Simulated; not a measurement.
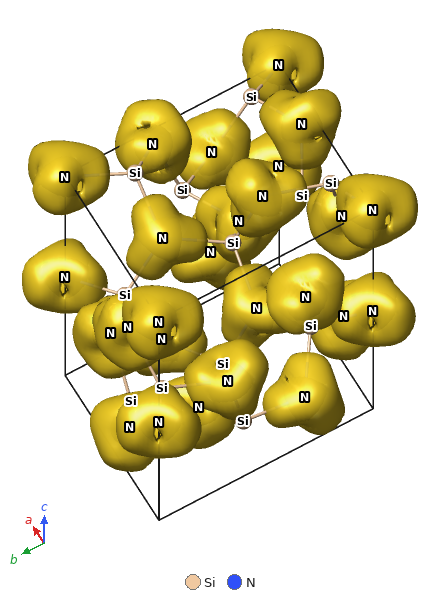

Figure. Si₃N₄. Isosurface of the ELF at 0.75 (yellow), seen at an oblique angle. Only the valence region is drawn (cores and ρ < 0.01 e/Å³ removed). Sticks mark near contacts.

Space group P31c; a structure from a database of computed crystals, not necessarily the ambient phase.

The calculation used DFT, r2SCAN, plane-wave PAW, default files, scalar-relativistic.

Describe the localisation domains.

Answer. The surface consists of 16 regions on N in which the atom's valence shell and bonds are merged, counted in one cell of 28 atoms. Any copies at cell faces, edges or corners count once.

Values along the shortest contacts:
Si–N (1.72 Å): the ELF peaks at about 0.90 between the atoms: a shared but strongly polarised pair.

Does the calculation make it a metal, or give it a gap?

Answer. It is gapped, with a Kohn–Sham gap of 5.3 eV on the k-point mesh, an upper bound to the gap of this method.

Timing: the run behind this (28 atoms in its input) took 2.6 min on 4 threads of Arm Neoverse N1, with a peak memory of 1.8 GiB. The host was shared, and the program was a development build.
